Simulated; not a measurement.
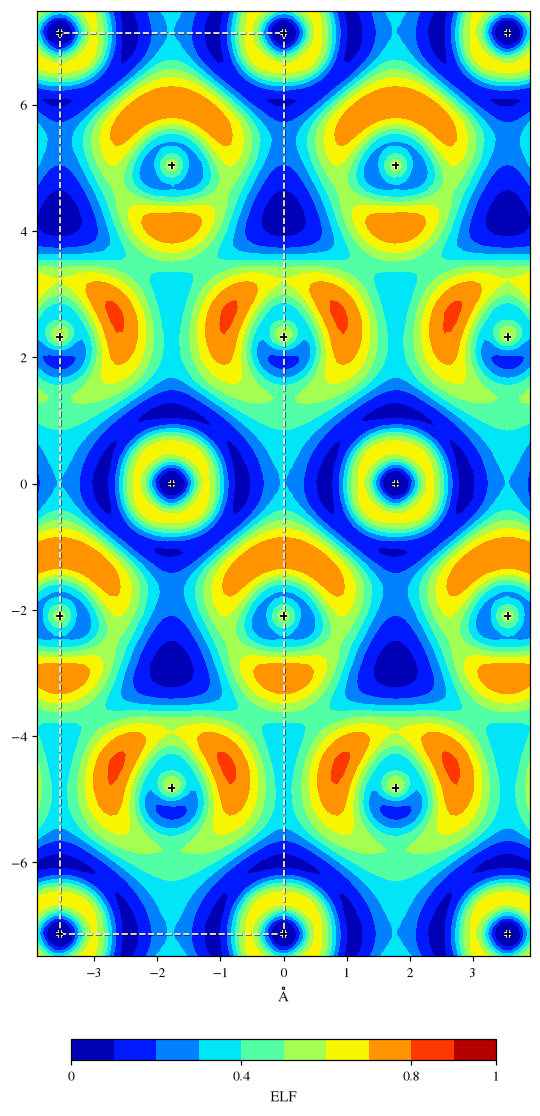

The ELF on a plane through atoms (crosses mark nuclei in the plane).

The calculation used DFT PBE, scalar-relativistic, plane waves, PAW.

Candidates:
A. CaF2, a = 5.51 Å, b = 5.51 Å, c = 5.51 Å, α = 90.00°, β = 90.00°, γ = 90.00°. Space group Fm-3m.
B. TiSi2, a = 3.55 Å, b = 14.27 Å, c = 3.58 Å, α = 90.00°, β = 90.00°, γ = 90.00°. Space group Cmcm; a structure from a database of computed crystals, not necessarily the ambient phase; changed on purpose from its base cell (strain +0.0525 x Voigt [0, 1, 0, 0, 0, 0], atoms carried along); not relaxed (largest force 0.4 eV/Å); computed pressure about −5 GPa in this cell; computed without spin polarisation.
C. GaN, a = 4.55 Å, b = 4.55 Å, c = 4.55 Å, α = 90.00°, β = 90.00°, γ = 90.00°. Space group F-43m; a cell that goes back to a database of computed crystals (as listed there, or changed since), not necessarily the ambient phase.

### Which system is this?

Candidate B: TiSi2 on the (001) plane of the conventional cell, which holds Ti and Si. Ti–Si (2.75 Å): the ELF peaks at about 0.75 in the valence shell of Si, 1.0 Å from its nucleus, and is about 0.45 at the midpoint.

Wall-clock times: PBE cell relaxation (3 atoms), 4.6 s on one thread of Intel Xeon Platinum 8259CL (Skylake/Cascade Lake); PBE single point (2 runs, 6 to 8 atoms), 3.4 to 30 s each on one thread of AMD EPYC 9R45 (Zen 5). This isn't a like-for-like benchmark. The hosts were shared with other jobs. The program was a development build.
